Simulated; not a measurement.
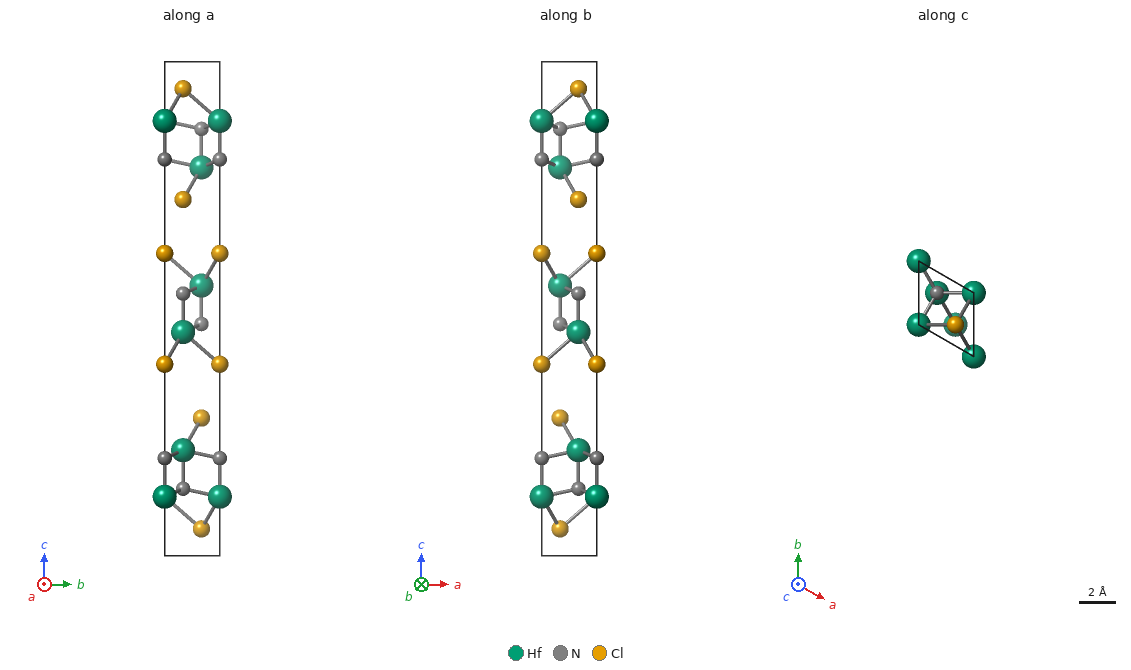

Shown here is a ball-and-stick view of the crystal, taken along the a axis, along the b axis and along the c axis. The outline marks the conventional unit cell.

The composition is HfNCl.

Q: Which atoms are bonded to N?

A: Four Hf in a distorted tetrahedral arrangement at about 2.1 to 2.2 Å.

Q: Is the bonded network molecular, chain-like, layered or three-dimensional?

A: The contacts within bonding distance build HfNCl layers parallel to (001).

Origin of the cell: a structure listed in the Materials Project. Earlier steps of the study may have refined or changed the cell and positions. The program was used for an electronic-structure calculation on it.

Time and hardware: the r2SCAN+rVV10 single point behind this (6 atoms in its input) took 94 s on 2 threads of Arm Neoverse N1, with a peak memory of 0.98 GiB. The host was shared, so the time is rough. The program was a development build.
